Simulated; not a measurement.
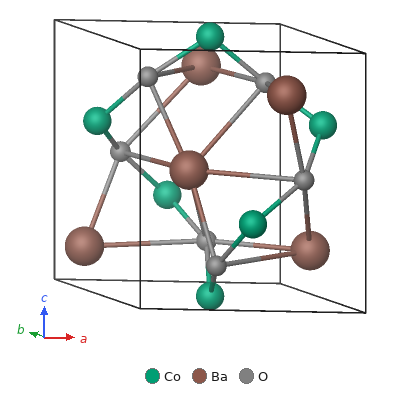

Figure: ball-and-stick view slightly off an axis. The wireframe shows the simulation cell.

```
CELL_PARAMETERS angstrom
5.82207 0.00000 0.00000
-2.91104 5.04206 0.00000
0.00000 0.00000 6.69787
ATOMIC_POSITIONS crystal
Co 0.50000 0.00000 0.33330
Co 0.00000 0.50000 0.66663
Co 0.50000 0.50000 0.99997
Ba 0.65000 0.00000 0.83330
Ba 0.00000 0.65000 0.16663
Ba 0.35000 0.35000 0.49997
O 0.41000 0.19000 0.15000
O 0.81000 0.22000 0.48333
O 0.78000 0.59000 0.81667
O 0.19000 0.41000 0.85000
O 0.22000 0.81000 0.51667
O 0.59000 0.78000 0.18333
```

Setup: DFT, PAW plane waves, PBE+U; wavefunction cutoff 420 eV, 4×4×3 k-mesh, Gaussian smearing of 0.29 eV, U_eff = 3.41 eV on Co d, collinear spins.

### Describe the magnetic solution.

In the lowest state found: ferrimagnetic (within this cell). Site moments: 2 Co +2.2 μB and 1 Co −2.2 μB. The net spin moment of the whole cell is 3.0 μB, including what lies between the atoms and on sites without an arrow.

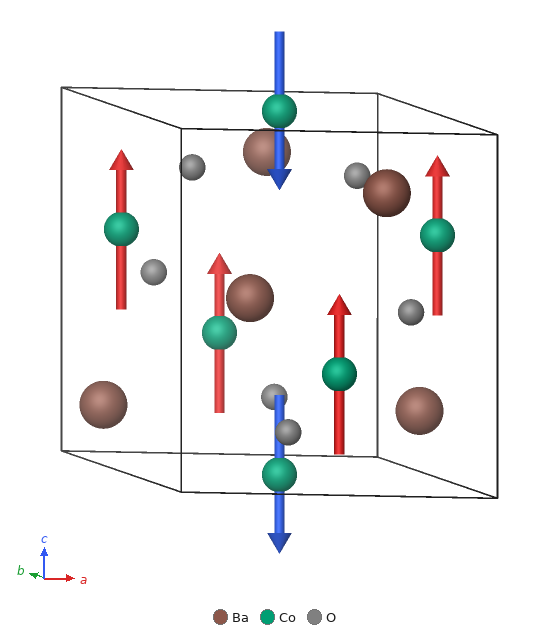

Arrows are the site magnetic moments above 0.25 μB (those induced on non-metal atoms are left out); longer means larger, and red and blue are up and down (without spin-orbit coupling the axis itself is arbitrary).

The structure is a structure as deposited in the Crystallography Open Database, scaled to 98.6 % of the listed volume; no relaxation was done. A calculation with the program used it as input.

At this level of theory the cell isn't at rest (compressed, at 11 GPa and force components up to 2.1 eV/Å), so its distances can differ from those at equilibrium, the more so the softer the solid, and its magnetic state may change on relaxation.

Timing: the run behind this (12 atoms in its input) needed 2 min on 2 threads (processor not recorded). The program was a development build.
